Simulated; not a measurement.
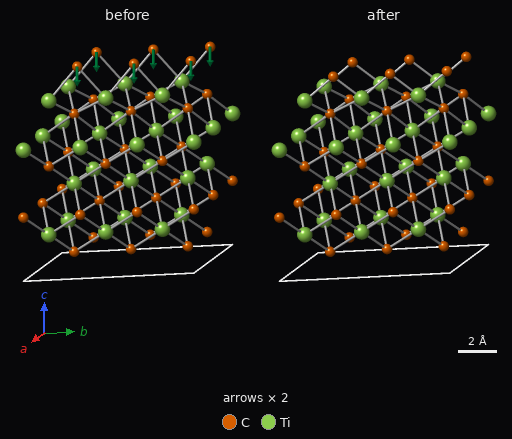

The structure of a slab of composition Ti4C5 (cut from the Fm-3m phase) before (left) and after (right) a constrained relaxation, at one scale. The green arrows give the displacements, magnified 2 times.

The picture is a ball-and-stick view of the 2 × 3 repeat of the cell, outlined in the plane, without the vacuum, seen slightly off an axis.

Case: C over the place (0/4, 2/4) of the surface cell, its height relaxed. The slab is the (1 1 1) face of TiC with C on it. 8 atoms are held fixed.

Computed with an electronic-structure code, DFT r2SCAN, scalar-relativistic, plane waves, PAW. (plane-wave cutoff 500 eV; k-point mesh 12 × 12 × 1; occupations gaussian; smearing width 0.1 eV; no spin polarisation; dipole correction; atoms relaxed in a fixed cell; force threshold 0.02 eV/Å; at most 25 steps)

Question: What changed between the two?

Answer: The largest move is that of a C atom, 0.55 Å along the normal (−c). Ti stays in place. The cell doesn't change. Some distances before and after: C–Ti 2.363 → 1.976 Å. Among the angles between lasting bonds that change: C–Ti–C 80.7° → 101.5°, Ti–C–Ti 80.7° → 101.5°, C–Ti–C 84.2° → 74.9°. The energy falls by 0.692 eV per cell of the calculation in 5 geometry steps. The largest force component left free by the constraints goes from 2 to 0.00041 eV/Å.

Limits of the set-up: the periodic images lie only 3.1 Å apart, so the values are limited by the cell's size.

Time and hardware: the r2SCAN relaxation behind this (9 atoms in its input) needed 5.5 min of wall time on 2 threads of Arm Neoverse V2, with a peak memory of 1.2 GiB. Launch command: `dft run input.yaml --threads 2 --pin off --max-ram 5120MiB --backend cpu --events-out ev --progress --plain --runs-dir out`. The host was shared with other jobs. The program was a development build.
